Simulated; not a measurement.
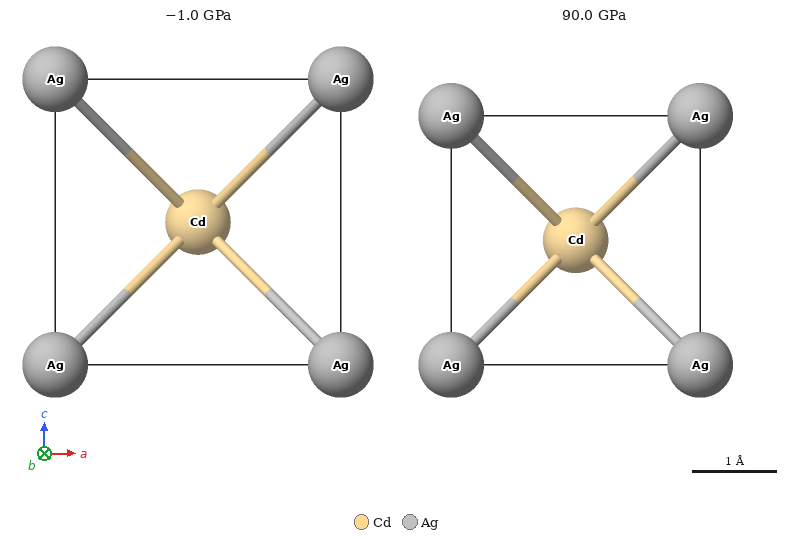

Crystalline CdAg (set up in Pm-3m), relaxed (cell and atoms) at several target pressures. The picture shows the first and the last member. A ball-and-stick model of the cell of the calculation, seen along the b axis.

Computed with an electronic-structure code: DFT PBE, scalar-relativistic, plane waves, PAW. Set-up: plane-wave cutoff 420 eV; k-point mesh 12 × 12 × 12 at −1.0 to 12.0, 14 × 14 × 14 at 25.0 to 90.0 GPa; occupations gaussian; smearing width 0.1 eV; no spin polarisation; cell and atoms relaxed; force threshold 0.008 eV/Å.

| pressure (GPa) | volume (Å³/atom) | a (Å) |
| --- | --- | --- |
| −1.0 | 19.711 | 3.403 |
| 0.0 | 19.443 | 3.388 |
| 1.0 | 19.186 | 3.373 |
| 4.0 | 18.544 | 3.335 |
| 12.0 | 17.312 | 3.259 |
| 25.0 | ? | ? |
| 50.0 | 14.481 | 3.071 |
| 90.0 | 13.056 | 2.967 |

One row is withheld. What does the calculation give there?

Answer. Murnaghan's form V = V₀(1 + B′P/B₀)^(−1/B′), with V₀ = 19.443 Å³ from the row at zero pressure, fits the other rows with B₀ = 77.6 GPa and B′ = 4.69 (largest miss 0.030 Å³). At 25.0 GPa it gives 19.443 × (1 + 4.69 × 25.0/77.6)^(−1/4.69) = 15.978 Å³ per atom. The calculation gives 15.996 Å³/atom (a = 3.175 Å). The estimate is 0.018 Å³/atom too low. From the first member to the last: Ag–Cd 2.947 → 2.569 Å.

The whole series:

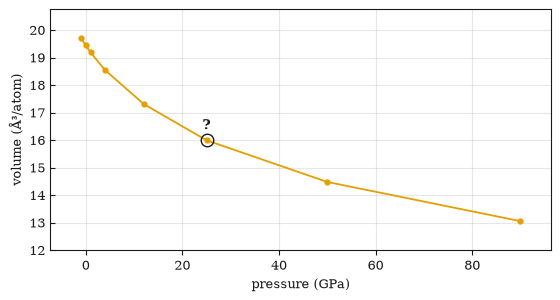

Cost: 8 of the runs behind this (inputs of 2 atoms) took 4.4 to 39 s of wall time each (median 24 s), on 1 to 4 threads of Arm Neoverse V2 (where recorded). Among them: PBE cell relaxation, 4.4 s on 4 threads. Launch command of the longest: `dft run input.yaml --threads 1 --pin off --max-ram 1331MiB --backend cpu --events-out ev --progress --plain --runs-dir out`. Some hosts were shared with other jobs. The program was a development build.
